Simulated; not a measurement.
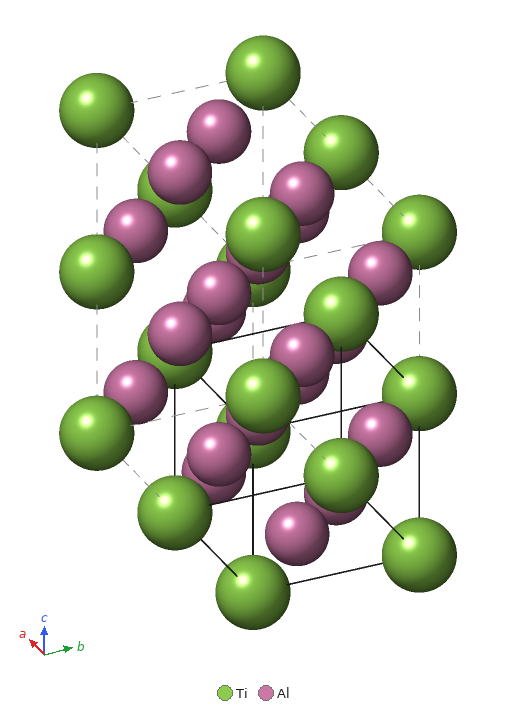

Spheres-only drawing of the structure, looking from a general direction. The drawing covers 2×1×2 cells, and the solid lines enclose one conventional unit cell. Cell: a = 4.060 Å, b = 4.060 Å, c = 4.060 Å, α = 90.00°, β = 90.00°, γ = 90.00°.

Its composition is TiAl$_{3}$. The lattice is primitive cubic and the space group Pm-3m (No. 221). In terms of structure types, this is Cu₃Au (L1₂) type. With Z = 1, the cell contains 1 Ti, 3 Al. Each Ti is bonded to twelve Al in a cuboctahedral arrangement at about 2.9 Å. Al is linked to eight Al and four Ti in a cuboctahedral arrangement (about 2.9 Å to Al, 2.9 Å to Ti).

The model was built from a structure listed in the Materials Project. The cell was then strained or its atoms displaced on purpose. It was the input of a calculation with the program.

At this level of theory the cell isn't at rest (stretched, at -8 GPa), so its distances can differ from those at equilibrium, the more so the softer the solid.

Run time: the r2SCAN single point behind this (4 atoms in its input) took 3.1 s (wall time) on one thread (processor not recorded). Launch command: `dft run input.yaml --threads 1 --pin off --max-ram 1331MiB --backend cpu --events-out ev --progress --plain --runs-dir out`. The program was a development build.
